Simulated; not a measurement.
# Field-gradient calculation, with input and output: TiNi

The run: field-gradient calculation of TiNi (4 atoms in the cell). Method and program: DFT PBE, scalar-relativistic, plane waves, PAW, no spin polarisation.

The structure derives from an entry of the Crystallography Open Database. Figures and captions count atoms from 1; the log counts them from 0 in places.

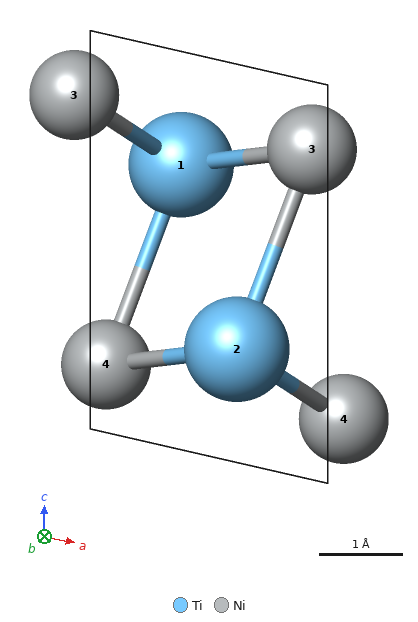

Fig. 1: The input geometry (ball-and-stick view of the cell of the calculation, along the b axis; atoms are numbered from 1 in the order of the input). Near neighbours in the crystal (not all of them lie inside the picture): Ti has 7 Ni at 2.53 to 2.62 Å; Ni has 2 Ni at 2.57 Å and 7 Ti at 2.53 to 2.62 Å.

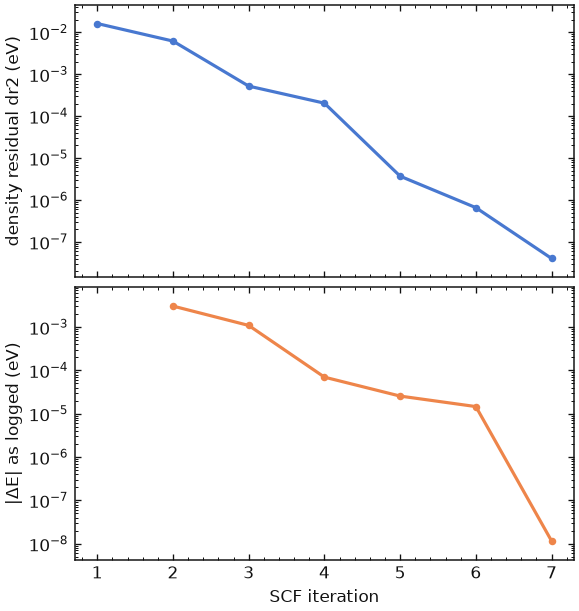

Fig. 2: Convergence of the self-consistent field: density residual dr2 and size of the energy change against the SCF iteration. The residual falls at every step.

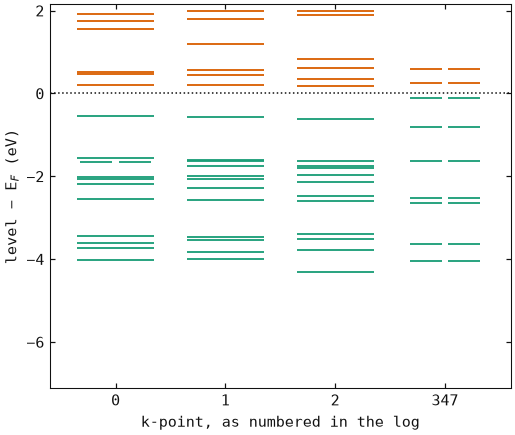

Fig. 3: Kohn–Sham levels near the Fermi level (dotted) at the few k-points that the log prints; levels within 0.02 eV of each other stand side by side. The system is metallic on the full mesh.

The input that produced these results follows, with the program's output.

**The input**
```yaml
crystal:
  lattice:
    - [2.935610939, 0.0, -0.1297964682]
    - [0.0, 4.0234773565, 0.0]
    - [-0.8642465284, 0.0, 4.7229343943]
  atoms:
    - { symbol: Ti, position: [0.3828931133, 0.75, 0.7156549387] }
    - { symbol: Ti, position: [0.6171068867, 0.25, 0.2843450613] }
    - { symbol: Ni, position: [0.9329472507, 0.25, 0.8290774572] }
    - { symbol: Ni, position: [0.0670527493, 0.75, 0.1709225428] }
basis:
  ecutwfc: 420
  ecutrho_ratio: 4
kpoints:
  mp_grid: { grid: [14, 10, 8] }
hamiltonian:
  xc: pbe
  pseudopotentials: { kind: paw, frozen_core: stored }
scf:
  occupations: { method: gaussian, width: 0.05 }
output:
  forces: true
  stress: true
  eigenvalues: true
  efg:
    contact_densities: true
    quadrupole_moments_barn: { Ni: 0.162, Ti: 0.247 }
```

Launched with:
```bash
dft run input.yaml --threads 1 --pin off --max-ram 2560MiB --backend cpu --events-out ev --progress --plain --runs-dir out
```

**What the program printed**
```
Engine: dft, aarch64-unknown-linux-gnu
Pseudopotentials: kind: paw
Pseudopotential: Ti, paw, valence charge 12, recommended cutoff 420 eV (normal), Ti.paw
Pseudopotential: Ni, paw, valence charge 18, recommended cutoff 420 eV (normal), Ni.paw
Functional definition: PBE
  parameter kappa = 0.804
  parameter beta = 0.06672455060314922
  exchange = pbe_x(kappa = kappa, mu = beta*pi^2/3)
  correlation = pbe_c(beta = beta)
Crystal: 4 atoms, lattice volume = 55.333 Å³
Basis set: ecut = 420 eV, 1075 PW (Γ), exchange–correlation on 40×54×72 points (8 copies of the dense FFT grid, shifted against one another)
Bands: 36, of which v1, the nominal top of the filled ones, is band 30 counted from 1 (29 counted from 0)
Symmetry: 4 space group operations
Space group: P21/m (ITA 11), of the structure as read, at distance tolerance 3.8e-5 Å
k-points: 348 of 1120
Non-local potential: Ti, projectors of the file, l = 0: 3, l = 1: 2, l = 2: 3, l = 3: 1
Non-local potential: Ni, projectors of the file, l = 0: 3, l = 1: 2, l = 2: 3, l = 3: 1
PAW form: soft (Blöchl's): semilocal exchange-correlation on the pseudo side does not see the compensation charge
PAW one-centre angular grid: Ti, 590 points (default); XC on 64 Gauss nodes
PAW one-centre angular grid: Ni, 590 points (default); XC on 64 Gauss nodes
Initial density: superposition of atomic densities (neutral atoms: chi_scale 0, normalization atom), corrected by the library's trained network
Initial wavefunctions: pseudopotential atomic-orbital guess
Functional: x = pbe(κ = 0.804, μ = 0.2195149727645171), c = pbe(β = 0.06672455060314922)
SCF iter   1: F=—  HF=-16680.410779 eV  |F-HF|=—  |Δ(HF+E_count)|=         —  Δρ=6.59e-3  dr2=1.62e-2  ethr=1.77e-3  ⟨swp⟩=3.5  Hψ=38055  notcnv=0
preconditioner: auto → Kerker (q_TF=auto, 2.765 Å⁻¹)  [metal: Δε(μ)=0.004 eV  Ē_g=3.697 eV  σ=0.050 eV  W_gap=0.04  n_scr=18 (ndim 8)  ℏωp=26.4 eV  f_vac=0.000  D(μ)=2.14/eV (n_scr^D=12)]
SCF iter   2: F=—  HF=-16680.407730 eV  |F-HF|=—  |Δ(HF+E_count)|=   3.05e-3  Δρ=3.43e-3  dr2=6.18e-3  ethr=2.69e-5  ⟨swp⟩=2.5  Hψ=22276  notcnv=0  defer=1
SCF iter   3: F=—  HF=-16680.406638 eV  |F-HF|=—  |Δ(HF+E_count)|=   1.09e-3  Δρ=8.79e-4  dr2=5.21e-4  ethr=1.03e-5  ⟨swp⟩=2.5  Hψ=18271  notcnv=0  defer=1
SCF iter   4: F=—  HF=-16680.406568 eV  |F-HF|=—  |Δ(HF+E_count)|=   6.98e-5  Δρ=6.52e-4  dr2=2.04e-4  ethr=8.68e-7  ⟨swp⟩=2.0  Hψ=16859  notcnv=0  defer=1
SCF iter   5: F=—  HF=-16680.406543 eV  |F-HF|=—  |Δ(HF+E_count)|=   2.55e-5  Δρ=7.65e-5  dr2=3.70e-6  ethr=3.40e-7  ⟨swp⟩=2.1  Hψ=15378  notcnv=0  defer=1
SCF iter   6: F=—  HF=-16680.406557 eV  |F-HF|=—  |Δ(HF+E_count)|=   1.46e-5  Δρ=4.33e-5  dr2=6.57e-7  ethr=6.17e-9  ⟨swp⟩=2.0  Hψ=17719  notcnv=0  defer=8
SCF iter   7: F=-16680.406557 eV  HF=-16680.406557 eV  |F-HF|=4.48e-8  |Δ(HF+E_count)|=   1.15e-8  Δρ=1.06e-5  dr2=4.03e-8  ethr=1.67e-10  ⟨swp⟩=6.6  Hψ=52588  notcnv=0
SCF 1 converged in 7 iterations: F = -16680.406557 eV  dr2 = 4.03e-8
  greatest PAW one-centre occupation: 1.000 electrons in one spin orbital (limit 2), on the Ni atom at site 3 (counted from 0), in its partial waves of l = 1
SCF converged after 7 iterations
Free energy (F): -16680.406557 eV
Harris-Foulkes:  -16680.406557 eV  (|F-HF|=4.48e-8)
Internal energy: -16680.403748 eV  (E = F + TS)
E sigma→0 (E₀):  -16680.405152 eV
Entropy (-TS):   -0.002810 eV (-0.702 meV/atom)
Fermi energy:    15.686281 eV
--- Per-component energies (eV) ---
  E_band       = -937.740841
  E_kinetic    = 1111.250966
  E_local      = -9572.947655  (includes V_loc(G=0)·N_el)
  E_nonlocal   = 1278.489185
  E_hartree    = 4047.292830
  E_xc         = -366.622094
  E_vxc        = -465.346685  (∫ρ·V_xc dr)
  E_paw        = -5349.562165  (= ΣΔE_a)
  E_vpaw       = -1383.782825  (= ΣTr[D̂ρ^β])
  E_aug_tail   = 0.001257  (compensation charges beyond the density's cutoff)
  E_ewald      = -7828.306072
  E_smearing   = -0.002810  (= −TS)
  E_closure    = 0.000000  (closes the sum)
  Σ components = -16680.406557   (vs F -16680.406557, Δ=0.00e0)
--- Forces (eV/Å), atoms counted from 1 ---
  atom   1  Ti    -0.00007330    -0.00000000     0.00116264
  atom   2  Ti     0.00007330     0.00000000    -0.00116264
  atom   3  Ni    -0.00040390    -0.00000000     0.00074155
  atom   4  Ni     0.00040390     0.00000000    -0.00074155
  max |Σ_I F_I| component: 1.08e-19 eV/Å
--- Stress (GPa, compression-positive) ---
       -0.008145      -0.000000      -0.008717
       -0.000000       0.002827      -0.000000
       -0.008720      -0.000000       0.027412
  P = ⅓ Tr σ = 0.0074 GPa (0.074 kbar)
--- PAW observables at the nuclei: V_zz in 10²¹ V/m², potentials from the cell's mean, atoms counted from 1 ---
  atom   1  Ti V_zz =    +1.195857   η = 0.8400   by run symmetry: allowed   C_q = +7.1422 MHz
            electrostatic potential = -2533.136342 V   contact ρ = 56790.238374 e/Å³
  atom   2  Ti V_zz =    +1.195857   η = 0.8400   by run symmetry: allowed   C_q = +7.1422 MHz
            electrostatic potential = -2533.136342 V   contact ρ = 56790.238374 e/Å³
  atom   3  Ni V_zz =    +2.746836   η = 0.3803   by run symmetry: allowed   C_q = +10.7597 MHz
            electrostatic potential = -3573.359316 V   contact ρ = 130419.920889 e/Å³
  atom   4  Ni V_zz =    +2.746836   η = 0.3803   by run symmetry: allowed   C_q = +10.7597 MHz
            electrostatic potential = -3573.359316 V   contact ρ = 130419.920889 e/Å³
--- Band table (eV; the first three rows and the last of 348) ---
  k-point 0: bands = ["-87.8700", "-87.8627", "-48.3319", "-48.2848", "-48.2629", "-48.2361", "-48.1979", "-48.1909", "-41.3749", "-41.3397", "-17.6929", "-17.6567", "-17.5620", "-17.4932", "-17.4798", "-17.4570", "8.0725", "11.6687", "11.9497", "12.0834", "12.2444", "13.1353", "13.4933", "13.6288", "13.6713", "14.0238", "14.0381", "14.1165", "15.1522", "15.8947", "16.1475", "16.2142", "17.2464", "17.4402", "17.6084", "17.9784"]
  k-point 1: bands = ["-87.8700", "-87.8627", "-48.3319", "-48.2849", "-48.2629", "-48.2363", "-48.1979", "-48.1909", "-41.3738", "-41.3405", "-17.6895", "-17.6518", "-17.5654", "-17.5000", "-17.4805", "-17.4561", "8.1925", "11.6935", "11.8517", "12.1356", "12.2159", "13.1205", "13.4062", "13.6146", "13.6856", "13.9381", "14.0576", "14.0894", "15.1141", "15.8774", "16.1294", "16.2404", "16.8737", "17.4845", "17.6870", "17.9885"]
  k-point 2: bands = ["-87.8700", "-87.8627", "-48.3318", "-48.2849", "-48.2628", "-48.2366", "-48.1979", "-48.1909", "-41.3708", "-41.3428", "-17.6805", "-17.6379", "-17.5747", "-17.5186", "-17.4821", "-17.4541", "8.5399", "11.3805", "11.8938", "12.1715", "12.2817", "13.0876", "13.1991", "13.5358", "13.7167", "13.8870", "13.9260", "14.0612", "15.0599", "15.8599", "16.0302", "16.3072", "16.5235", "17.5800", "17.6725", "17.8915"]
  k-point 347: bands = ["-87.8654", "-87.8654", "-48.3142", "-48.3142", "-48.2414", "-48.2414", "-48.2109", "-48.2109", "-41.3205", "-41.3205", "-17.7998", "-17.7998", "-17.6264", "-17.6264", "-17.5049", "-17.5049", "11.6512", "11.6512", "12.0563", "12.0563", "13.0376", "13.0376", "13.1577", "13.1577", "14.0488", "14.0488", "14.8821", "14.8821", "15.5638", "15.5638", "15.9310", "15.9310", "16.2866", "16.2866", "18.0079", "18.0079"]
```

**Key numbers**

```json
{"quantity": "outcome", "value": "converged"}
{"quantity": "space group (tolerance 0.01 Å)", "value": "P2₁/m (11)"}
{"quantity": "electrons treated", "value": "60"}
{"quantity": "free energy", "value": "−16680.4066 eV"}
{"quantity": "Fermi energy", "value": "15.686 eV"}
{"quantity": "gap on the k-point mesh", "value": "none (metallic)"}
{"quantity": "pressure", "value": "0.01 GPa"}
{"quantity": "field gradient V_zz (10²¹ V/m²)", "value": "Ti 1.20, Ti 1.20, Ni 2.75, Ni 2.75"}
{"quantity": "largest force (length of the vector), held atoms and coordinates included", "value": "0.001 eV/Å"}
{"quantity": "hardware", "value": "1 thread of Arm Neoverse N1, 98 GiB of memory available, shared host"}
{"quantity": "wall time", "value": "64 s"}
{"quantity": "peak memory", "value": "0.72 GiB"}
```

**Remarks**

The run has no spin polarisation, so a magnetic state may lie lower.
